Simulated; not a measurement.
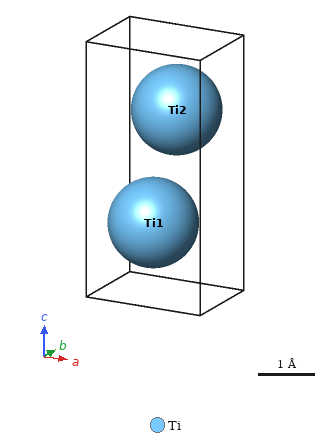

**Figure 1.** The input geometry of the first run (spheres-only view of the cell of the calculation, seen slightly off an axis; atoms are numbered from 1 in the order of the input). An atom can appear more than once, as a periodic image.

## From Ti to Hf

System: Ti (P6₃/mmc, 2 atoms in the cell).
Method of the first run: DFT r2SCAN, scalar-relativistic, plane waves, PAW, no spin polarisation.
System of the second run: Hf (P6₃/mmc, 2 atoms in the cell).

On the first run: The structure derives from an entry of the Crystallography Open Database. On the second run: The structure was made by swapping elements on the sites of another compound; it need not be a known phase. It belongs to a series of runs on one base structure; here: Ti -> Hf on all its sites. Text and figures count atoms from 1; the logs count them from 0 in places.

The input, the first run:
```yaml
crystal:
  lattice:
    - [2.9499978604, 0.0, 0.0]
    - [-1.4749989302, 2.5547730882, 0.0]
    - [0.0, 0.0, 4.686]
  atoms:
    - { symbol: Ti, position: [0.3333333333, 0.6666666667, 0.25] }
    - { symbol: Ti, position: [0.6666666667, 0.3333333333, 0.75] }
basis:
  ecutwfc: 500
kpoints:
  mp_grid: { grid: [6, 6, 4] }
hamiltonian:
  xc: r2scan
scf:
  occupations: { method: gaussian, width: 0.1 }
output:
  forces: true
  stress: true
  eigenvalues: true
```

Launched with:
```bash
dft run input.yaml --threads 1 --pin off --max-ram 2560MiB --backend cpu --events-out ev --progress --plain --runs-dir out
```

Hardware: 1 thread of Intel Xeon @ 2.50GHz (Skylake/Cascade Lake), 189 GiB of memory available, shared host.

Output, shortened to warnings, some set-up lines, iterations and results (the first run):
```
Basis set: ecut = 500 eV, 929 PW (Γ), exchange–correlation on 96×96×144 points (64 copies of the dense FFT grid, shifted against one another)
Symmetry: 24 space group operations
k-points: 21 of 144
Initial density: superposition of atomic densities (neutral atoms: chi_scale 0, normalization atom), corrected by the library's trained network
[...]
SCF iter   1: F=—  HF=-5008.684167 eV  |F-HF|=—  |Δ(HF+E_count)|=         —  Δρ=1.67e-2  dr2=8.94e-2  dr2_τ=1.49e-2  ethr=1.77e-3  ⟨swp⟩=3.6  Hψ=1390  notcnv=0
SCF iter   2: F=—  HF=-5008.722755 eV  |F-HF|=—  |Δ(HF+E_count)|=   3.86e-2  Δρ=5.79e-3  dr2=1.02e-2  dr2_τ=8.55e-4  ethr=3.72e-4  ⟨swp⟩=2.9  Hψ=799  notcnv=0  defer=2
SCF iter   3: F=—  HF=-5008.723210 eV  |F-HF|=—  |Δ(HF+E_count)|=   4.55e-4  Δρ=1.65e-3  dr2=3.98e-4  dr2_τ=1.05e-4  ethr=4.26e-5  ⟨swp⟩=2.8  Hψ=608  notcnv=0  defer=2
SCF iter   4: F=—  HF=-5008.723832 eV  |F-HF|=—  |Δ(HF+E_count)|=   6.23e-4  Δρ=3.62e-4  dr2=1.81e-5  dr2_τ=2.21e-6  ethr=1.66e-6  ⟨swp⟩=2.0  Hψ=536  notcnv=0  defer=2
SCF iter   5: F=—  HF=-5008.723863 eV  |F-HF|=—  |Δ(HF+E_count)|=   3.12e-5  Δρ=2.12e-5  dr2=8.75e-8  dr2_τ=8.72e-9  ethr=7.55e-8  ⟨swp⟩=2.0  Hψ=540  notcnv=0  defer=2
SCF iter   6: F=-5008.723863 eV  HF=-5008.723863 eV  |F-HF|=7.02e-10  |Δ(HF+E_count)|=   9.77e-9  Δρ=4.56e-6  dr2=4.27e-9  dr2_τ=2.88e-10  ethr=3.64e-10  ⟨swp⟩=2.3  Hψ=1266  …
SCF 1 converged in 6 iterations: F = -5008.723863 eV  dr2 = 4.27e-9
SCF converged after 6 iterations
Free energy (F): -5008.723863 eV
Harris-Foulkes:  -5008.723863 eV  (|F-HF|=7.02e-10)
Internal energy: -5008.706556 eV  (E = F + TS)
E sigma→0 (E₀):  -5008.715210 eV
Entropy (-TS):   -0.017307 eV (-8.654 meV/atom)
Fermi energy:    13.214414 eV
--- Per-component energies (eV) ---
  E_band       = -348.147626
  E_kinetic    = 543.754124
  E_local      = -1636.722227  (includes V_loc(G=0)·N_el)
  E_nonlocal   = 14.384471
  E_hartree    = 668.435819
  E_xc         = -185.369340
  E_vxc        = -264.916502  (∫ρ·V_xc dr)
  E_paw        = -2113.161388  (= ΣΔE_a)
  E_vpaw       = -359.736388  (= ΣTr[D̂ρ^β])
  E_aug_tail   = 0.000170  (compensation charges beyond the density's cutoff)
  E_vtau       = 18.214504  (kinetic-family band-sum trace: ∫τ·v_τ [+ j·A + Jᵃ·Aᵃ] dr)
  E_ewald      = -2299.521270
  E_core_change = -0.506914  (= ΣΔE_core)
  E_smearing   = -0.017307  (= −TS)
  E_closure    = -0.000000  (closes the sum)
  Σ components = -5008.723863   (vs F -5008.723863, Δ=0.00e0)
--- Forces (eV/Å), atoms counted from 1 ---
  atom   1  Ti     0.00000000    -0.00000000     0.00000000
  atom   2  Ti     0.00000000     0.00000000     0.00000000
  max |Σ_I F_I| component: 5.55e-17 eV/Å
--- Stress (GPa, compression-positive) ---
       -2.357735       0.000000       0.000000
        0.000000      -2.357735       0.000000
        0.000000       0.000000      -1.545311
  P = ⅓ Tr σ = -2.0869 GPa (-20.869 kbar)
```

For the second run the input was changed thus:
```diff
-    - [2.9499978604, 0.0, 0.0]
-    - [-1.4749989302, 2.5547730882, 0.0]
-    - [0.0, 0.0, 4.686]
+    - [3.1247309402, 0.0, 0.0]
+    - [-1.5623654701, 2.7060963742, 0.0]
+    - [0.0, 0.0, 4.9345563401]
-    - { symbol: Ti, position: [0.3333333333, 0.6666666667, 0.25] }
-    - { symbol: Ti, position: [0.6666666667, 0.3333333333, 0.75] }
+    - { symbol: Hf, position: [0.3333333333, 0.6666666667, 0.25] }
+    - { symbol: Hf, position: [0.6666666667, 0.3333333333, 0.75] }
```

Predict how the results change.

The total energies belong to different systems, so their difference says nothing on which is more stable or more accurate. The pressure goes from −2.09 to 8.69 GPa. The volume per atom goes from 17.66 to 20.86 Å³. The SCF takes 7 iterations against 6. The plane waves at Γ go from 929 to 1085. On the same kind of shared host the second run took about 2 times as long.

Output, shortened to warnings, some set-up lines, iterations and results (the second run):
```
Basis set: ecut = 500 eV, 1085 PW (Γ), exchange–correlation on 96×96×144 points (64 copies of the dense FFT grid, shifted against one another)
Symmetry: 24 space group operations
k-points: 21 of 144
Initial density: superposition of atomic densities (neutral atoms: chi_scale 0, normalization atom), corrected by the library's trained network
[...]
SCF iter   1: F=—  HF=-31465.989408 eV  |F-HF|=—  |Δ(HF+E_count)|=         —  Δρ=9.21e-3  dr2=1.86e-2  dr2_τ=3.34e-2  ethr=1.77e-3  ⟨swp⟩=3.8  Hψ=2160  notcnv=0
SCF iter   2: F=—  HF=-31466.019550 eV  |F-HF|=—  |Δ(HF+E_count)|=   3.01e-2  Δρ=4.28e-3  dr2=4.69e-3  dr2_τ=1.76e-3  ethr=3.57e-5  ⟨swp⟩=2.0  Hψ=1491  notcnv=0  defer=28
SCF iter   3: F=—  HF=-31466.018935 eV  |F-HF|=—  |Δ(HF+E_count)|=   6.15e-4  Δρ=3.55e-3  dr2=3.04e-3  dr2_τ=2.90e-4  ethr=9.02e-6  ⟨swp⟩=2.2  Hψ=1178  notcnv=0  defer=28
SCF iter   4: F=—  HF=-31466.020540 eV  |F-HF|=—  |Δ(HF+E_count)|=   1.60e-3  Δρ=6.15e-4  dr2=7.68e-5  dr2_τ=7.43e-6  ethr=5.84e-6  ⟨swp⟩=2.0  Hψ=1151  notcnv=0  defer=28
SCF iter   5: F=—  HF=-31466.020521 eV  |F-HF|=—  |Δ(HF+E_count)|=   1.92e-5  Δρ=2.01e-4  dr2=1.55e-5  dr2_τ=1.63e-6  ethr=1.48e-7  ⟨swp⟩=2.0  Hψ=1193  notcnv=0  defer=28
SCF iter   6: F=—  HF=-31466.020526 eV  |F-HF|=—  |Δ(HF+E_count)|=   4.49e-6  Δρ=4.52e-5  dr2=7.57e-7  dr2_τ=4.92e-8  ethr=2.98e-8  ⟨swp⟩=2.2  Hψ=1091  notcnv=0  defer=28
SCF iter   7: F=-31466.020526 eV  HF=-31466.020526 eV  |F-HF|=2.82e-8  |Δ(HF+E_count)|=   3.02e-7  Δρ=1.66e-5  dr2=9.95e-8  dr2_τ=2.92e-9  ethr=1.92e-10  ⟨swp⟩=5.9  Hψ=3217  …
SCF 1 converged in 7 iterations: F = -31466.020526 eV  dr2 = 9.95e-8
SCF converged after 7 iterations
Free energy (F): -31466.020526 eV
Harris-Foulkes:  -31466.020526 eV  (|F-HF|=2.82e-8)
Internal energy: -31466.002839 eV  (E = F + TS)
E sigma→0 (E₀):  -31466.011682 eV
Entropy (-TS):   -0.017687 eV (-8.844 meV/atom)
Fermi energy:    21.475386 eV
--- Per-component energies (eV) ---
  E_band       = 129.536138
  E_kinetic    = 854.830568
  E_local      = -9772.766753  (includes V_loc(G=0)·N_el)
  E_nonlocal   = -2496.689333
  E_hartree    = 4633.626427
  E_xc         = -568.878854
  E_vxc        = -589.767283  (∫ρ·V_xc dr)
  E_paw        = -13906.026753  (= ΣΔE_a)
  E_vpaw       = 2837.538229  (= ΣTr[D̂ρ^β])
  E_aug_tail   = -0.000002  (compensation charges beyond the density's cutoff)
  E_vtau       = 29.145663  (kinetic-family band-sum trace: ∫τ·v_τ [+ j·A + Jᵃ·Aᵃ] dr)
  E_ewald      = -10210.741183
  E_core_change = 0.643044  (= ΣΔE_core)
  E_smearing   = -0.017687  (= −TS)
  E_closure    = 0.000000  (closes the sum)
  Σ components = -31466.020526   (vs F -31466.020526, Δ=0.00e0)
--- Forces (eV/Å), atoms counted from 1 ---
  atom   1  Hf    -0.00000000    -0.00000000     0.00000000
  atom   2  Hf    -0.00000000     0.00000000     0.00000000
  max |Σ_I F_I| component: 1.11e-16 eV/Å
--- Stress (GPa, compression-positive) ---
        8.388350      -0.000000       0.000000
       -0.000000       8.388350       0.000000
        0.000000       0.000000       9.298210
  P = ⅓ Tr σ = 8.6916 GPa (86.916 kbar)
```

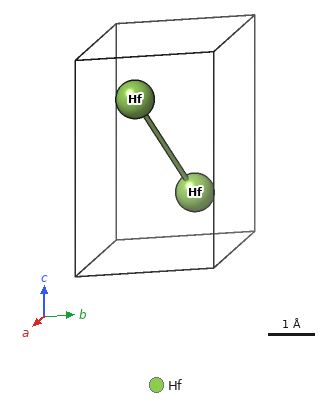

**Figure 2.** The input structure of the second run (ball-and-stick view of the cell of the calculation, seen slightly off an axis). An atom can appear more than once, as a periodic image.

The two runs side by side:

```csv
quantity,the first run,the second run
outcome,converged,converged
free energy per atom (eV),−2504.3619,−15733.0103
"energy per atom, smearing taken to zero (eV)",−2504.3576,−15733.0058
gap on the mesh (eV),0.00,0.00
pressure (GPa),−2.09,8.69
volume per atom (Å³),17.66,20.86
largest force (eV/Å),0.000,0.000
SCF iterations,6,7
irreducible k-points,21,21
plane waves at Γ,929,1085
wall time (shared host),3.1 s,6.3 s
```

For the second run: Spin–orbit coupling is left out, which matters for Hf. The cell is under a pressure of 8.7 GPa at this level, so it is not at its volume of zero pressure.
